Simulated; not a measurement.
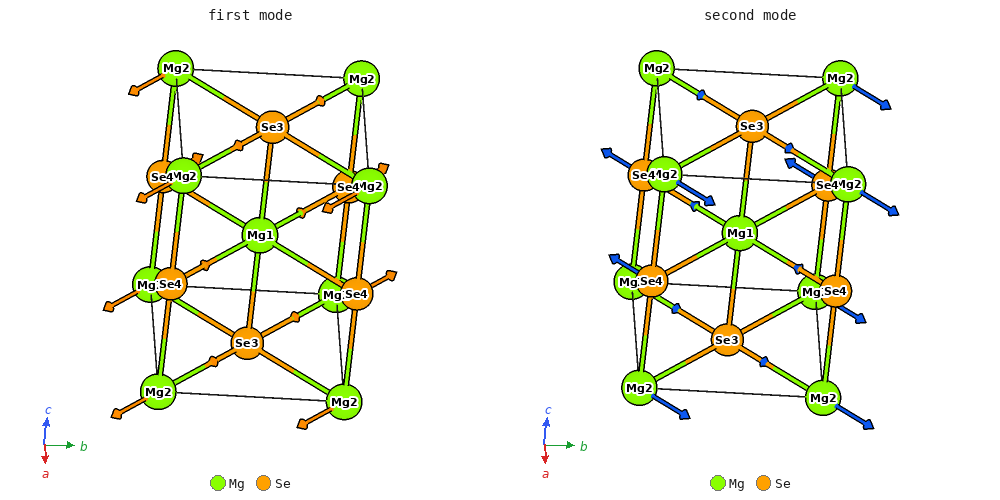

The system is MgSe (Fm-3m, No. 225; 4 atoms in the cell); the picture shows the reference structure; its two panels give the patterns of the first and the second mode as arrows. 
- The energy is mapped over two normal modes frozen in (zone-centre modes of the 4-atom cell of this scan, which folds in the wave vector (0, 1/2, 1/2) of the primitive cell).
- First axis: amplitude of mode 4 (78 cm⁻¹), largest displacement. Second axis: amplitude of mode 5 (78 cm⁻¹), largest displacement.
- Nothing is relaxed (the cell and all other modes fixed).
- The grid has 7 × 7 points; 10 points were computed and 39 follow by symmetry.
- Points are written as (first, second).
- Energies are in eV per cell, from the lowest grid point.
- These are results of DFT PBE, scalar-relativistic, plane waves, PAW, not measurements. Settings: cutoff 520 eV, k-mesh 8×8×6 in the order of the run's cell vectors, gaussian smearing 0.05 eV, no spin polarisation.

Its coordinates:

```yaml
crystal:
  lattice:
    - [0.00000, -2.75441, -2.75441]
    - [0.00000, 2.75441, -2.75441]
    - [5.50882, 0.00000, 0.00000]
  atoms:
    - { symbol: Mg, position: [0.50000, 0.50000, 0.50000] }
    - { symbol: Mg, position: [0.00000, 0.00000, 0.00000] }
    - { symbol: Se, position: [0.50000, 0.50000, 0.00000] }
    - { symbol: Se, position: [0.00000, 0.00000, 0.50000] }
```

Range: amplitude of mode 4 (78 cm⁻¹), largest displacement from −0.415 to 0.415 Å; amplitude of mode 5 (78 cm⁻¹), largest displacement from −0.415 to 0.415 Å.

**What landscape does the calculation give?**

The lowest grid point is at (0.000 Å, 0.000 Å). No other kind of well shows on this grid. The highest grid point, (−0.415 Å, −0.415 Å), lies 0.785 eV above the lowest. The gap on the k-mesh is 1.8 eV at the lowest point and runs from 1.0 to 1.8 eV over the map.

```csv
"second ↓, first →",−0.415,−0.277,−0.138,0.000,0.138,0.277,0.415
0.415,0.785,0.550,0.419,0.377,0.419,0.550,0.785
0.277,0.550,0.316,0.189,0.150,0.189,0.316,0.550
0.138,0.419,0.189,0.070,0.034,0.070,0.189,0.419
0.000,0.377,0.150,0.034,0.000,0.034,0.150,0.377
−0.138,0.419,0.189,0.070,0.034,0.070,0.189,0.419
−0.277,0.550,0.316,0.189,0.150,0.189,0.316,0.550
−0.415,0.785,0.550,0.419,0.377,0.419,0.550,0.785
```

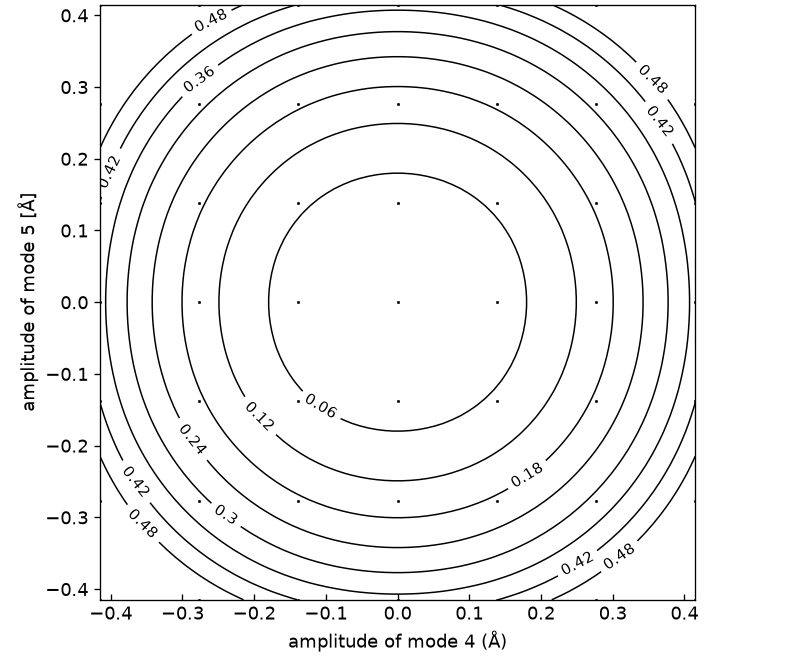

The picture shows contour lines labelled in eV (none above 0.48), dots at the grid points. Between grid points the surface is interpolated.

The whole map (10 points run) took 5.5 min on 1 thread of Arm Neoverse N1, on a shared host.
